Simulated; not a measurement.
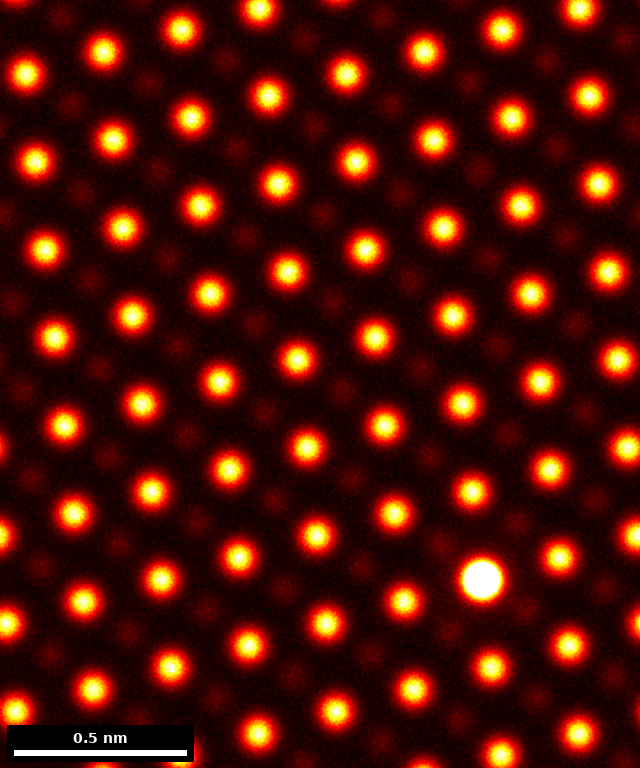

HAADF-like image of CuO (Cc, No. 9) along [010]. Simulated incoherent Z contrast: every atom adds Z^1.7 spread by a probe of 0.74 Å full width; channelling and multiple scattering are left out. The probe carries 25 % of its weight in a tail 2.5 times as wide. Shot noise was added.

The sample is 2 repeats (6.9 Å) thick. One point defect was put into the perfect crystal, without relaxing the atoms around it. Brightness is counted from the darkest point of the image. Host structure: a calculation's starting geometry.

Question: Where is the defect (in Å from the left and the top edge), and what does its contrast suggest?

Answer: At about 14 Å from the left and 17 Å from the top. The column is brighter, which points to a heavier atom. The column holds 2 atoms (Cu) through the sample, and one Cu atom is replaced by Au, so its peak rises to about 330 % of that of its equals.

Cost: the calculation behind this (4 atoms in its input) took 15 s (wall time) on 2 threads (processor not recorded). The program was a development build.
